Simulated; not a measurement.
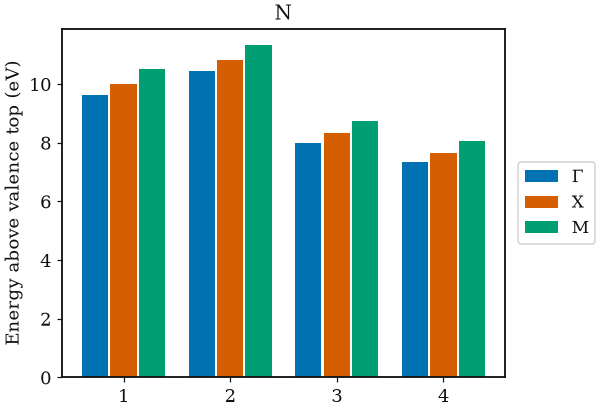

Lowest conduction level at each named k point, counted from the valence-band top at X, by several methods on one cell of N, space group P2_13, 8 atoms in the cell, relaxed with r2SCAN+rVV10; cubic a = 5.472 Å. All runs are without spin-orbit coupling and carry no moments.

Question: Which column is which method? They are HSE06, PBE0, PBE and r2SCAN.

Answer: 1 is HSE06; 2 is PBE0; 3 is r2SCAN; 4 is PBE.

| method | program | Γ (eV) | X (eV) | M (eV) |
| --- | --- | --- | --- | --- |
| PBE | unnamed code | 7.34 | 7.65 | 8.06 |
| r2SCAN | unnamed code | 8.00 | 8.32 | 8.75 |
| HSE06 | unnamed code | 9.64 | 10.01 | 10.51 |
| PBE0 | unnamed code | 10.45 | 10.82 | 11.32 |

Question: Does HSE06 shift these levels rigidly from PBE?

Answer: The shifts are +2.30 eV at Γ, +2.36 eV at X and +2.45 eV at M, and at points that aren't plotted +2.46 eV (R): over the named points that both runs hold, a spread of 0.16 eV on a mean of 2.39 eV, so one shift describes them well.

Settings. PBE: built-in PAW set, 6×6×6 k mesh, 420 eV cutoff, Fermi-Dirac smearing of 0.02 eV. r2SCAN: built-in PAW set, 6×6×6 k mesh, 500 eV cutoff, fixed occupations. HSE06: built-in PAW set, 4×4×4 k mesh, 420 eV cutoff, fixed occupations. PBE0: built-in PAW set, 4×4×4 k mesh, 420 eV cutoff, fixed occupations.

The cell comes from a database of computed structures, and whether it is the stable form of this composition wasn't checked. r2SCAN, HSE06 and PBE0: the PAW data sets were made with another functional. LDA, GGA and most meta-GGA functionals understate gaps.

Wall time of the runs with 8 atoms in the input: PBE band structure, 3.9 s; r2SCAN single point, 4.5 s; HSE06 single point, 56 s; PBE0 single point, 57 s. They ran on 4 threads of AMD EPYC 7B13 (Zen 3). Launch command: `dft run input.yaml --threads 4 --pin off --max-ram 6451MiB --backend cpu --events-out ev --progress --plain --runs-dir out`. Each time covers all that its run computed. The hosts were shared with other jobs. The program was a development build.
